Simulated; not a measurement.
System: a slab cut from InGaAs₂ (slab content In₂Ga₂As₄), space group P-4m2 (No. 115).

The given structure:
```xyz
4
Lattice="4.1441 0.0000 0.0000 0.0000 4.1441 0.0000 0.0000 0.0000 5.9040" Properties=species:S:1:pos:R:3 pbc="T T T"
In    0.0000    0.0000    2.9520
Ga    2.0721    2.0721    0.0000
As    2.0721    0.0000    4.5444
As    0.0000    2.0721    1.3596
```

Computed with an electronic-structure code: spacing and rumpling of the atomic planes of a slab cut from the relaxed bulk cell along the Miller plane (conventional indices), bottom to top, after all atoms relax, plane waves with PAW datasets, Γ-centred k mesh. Level: PBEsol, no spin polarisation.

```
                               setting             value
space group in which the indices count               115
                        Miller index h                 0
                        Miller index k                 0
                        Miller index l                 1
                             top plane                As
                          bottom plane                Ga
                                planes                 8
                          surface cell            (1, 1)
                 slab thickness as cut           10.45 Å
                                vacuum              15 Å
                          surface area          17.17 Å²
                             surface a           4.144 Å
                             surface b           4.144 Å
                         surface angle              90 °
                            slab atoms                 8
                           wave cutoff            420 eV
                                k mesh             8×8×1
                           occupations          Gaussian
                        smearing width            0.1 eV
                              boundary  dipole corrected
```

Predict the spacing change of each pair of planes. The cases: 1–2; 2–3; 3–4; 4–5; 5–6; 6–7; 7–8.

The least value, −0.023 Å, is that of 5–6, and the largest, 0.090 Å, that of 1–2.

| pair of planes | spacing change (Å) | spacing to next (Å) | content of the two planes |
| --- | --- | --- | --- |
| 1–2 | 0.090 | 1.450 | Ga and As |
| 2–3 | 0.029 | 1.621 | As and In |
| 3–4 | −0.015 | 1.578 | In and As |
| 4–5 | 0.027 | 1.387 | As and Ga |
| 5–6 | −0.023 | 1.337 | Ga and As |
| 6–7 | 0.057 | 1.650 | As and In |
| 7–8 | 0.019 | 1.612 | In and As |

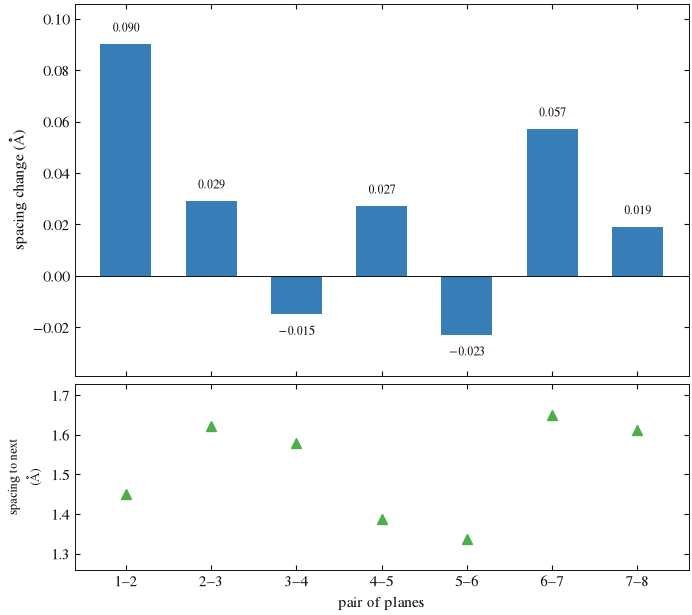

Note: the gap is small or closes, and spin-orbit coupling could change it; xc potential rough in thin density.

Wall-clock times: PBEsol single point (2 runs, 4 to 8 atoms), 12 to 98 s each; PBEsol cell relaxation (4 atoms), 3.7 min; PBEsol relaxation (8 atoms), 4 min. They ran on one thread of various AMD EPYC, Arm Neoverse and Intel Xeon processors. Launch command: `dft run input.yaml --threads 1 --pin off --max-ram 2560MiB --backend cpu --events-out ev --progress --plain --runs-dir out`. The times give a sense of scale, and aren't a controlled comparison. The hosts were shared, so the times are rough. The program was a development build.
